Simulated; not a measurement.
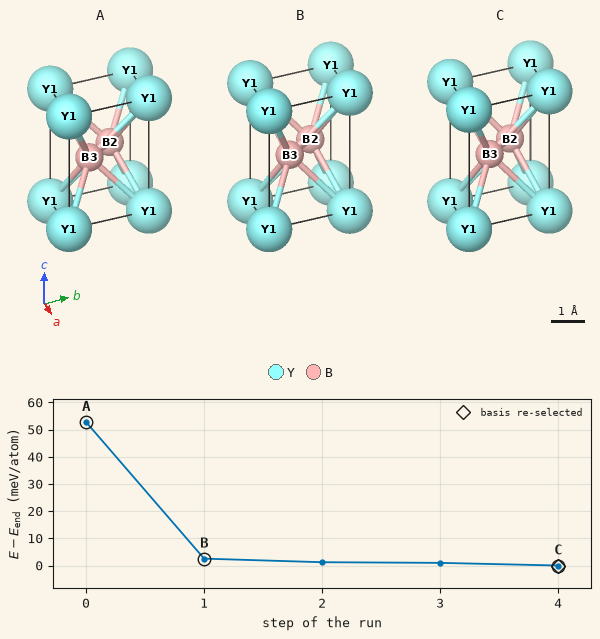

Frames of a relaxation of a crystal of YB$_{2}$ (a generated structure, set up in P6/mmm) (coarse preliminary run), marked on the history of the run. Style: ball-and-stick. Shown: the cell of the calculation, slightly off an axis.

Case: Sc → Y on all its sites, cell and atoms relaxed.

These are results of DFT PBEsol, scalar-relativistic, plane waves, PAW, not measurements.

Input file:
```yaml
crystal:
  lattice:
    - [3.2465483448, 0.0, 0.0]
    - [-1.6232741724, 2.8115933412, 0.0]
    - [0.0, 0.0, 3.6180095626]
  atoms:
    - { symbol: "Y", position: [0.0, 0.0, 0.0] }
    - { symbol: B, position: [0.3333333333, 0.6666666667, 0.5] }
    - { symbol: B, position: [0.6666666667, 0.3333333333, 0.5] }
basis:
  ecutwfc: 420
kpoints:
  mp_grid: { grid: [6, 6, 6] }
hamiltonian:
  xc: pbesol
scf:
  occupations: { method: gaussian, width: 0.1 }
output:
  forces: true
  stress: true
  eigenvalues: true
relax:
  adjacent_minimum: "off"
  f_tol: 0.05
  max_steps: 60
  cell: { stress_tol: 0.5 }
```

Run as
```bash
dft run input.yaml --threads 1 --pin off --max-ram 2560MiB --backend cpu --events-out ev --progress --plain --runs-dir out
```

> What happens along the run?

The energy falls by 52.8 meV per atom in 3 accepted moves (4 points after the start). All forces vanish by symmetry, so only the cell relaxes. Pressure: 14.18 GPa at the start and 0.17 GPa at the end. The SCF was repeated once at an unchanged geometry on a basis and grid sized afresh for the cell, which shifted the energy by 1.0 meV per atom at most. The atoms keep their places relative to the cell (all moves are under 0.005 Å). The drawn cell changes as follows: a = b 3.247 → 3.263 Å (+0.5 %), c 3.618 → 3.839 Å (+6.1 %); the volume changes by +7.2 %. Near-neighbour distances that change, for instance: Y1–B2 2.605 → 2.689 Å, Y1–Y1 3.247 → 3.263 Å, B2–B3 1.874 → 1.884 Å. The space group stays P6/mmm (No. 191). The run took 4.8 s on 1 thread of Arm Neoverse V1, with other jobs on the host, peak memory 0.27 GiB. Energy changes below include the shifts from bases selected anew. From step 0 to 1: volume +6.6 %, energy −50.3 meV per atom. From step 1 to 4: volume +0.5 %, energy −2.5 meV per atom.

```tsv
step	E − E(0), meV/atom	pressure, GPa	volume, Å³/atom	note
0	0.00	14.18	11.008	
1	-50.25	1.02	11.740	
2	-51.57	0.81	11.750	
3	-51.81	0.08	11.800	
4	-52.78	0.17	11.800	same geometry, new basis
```
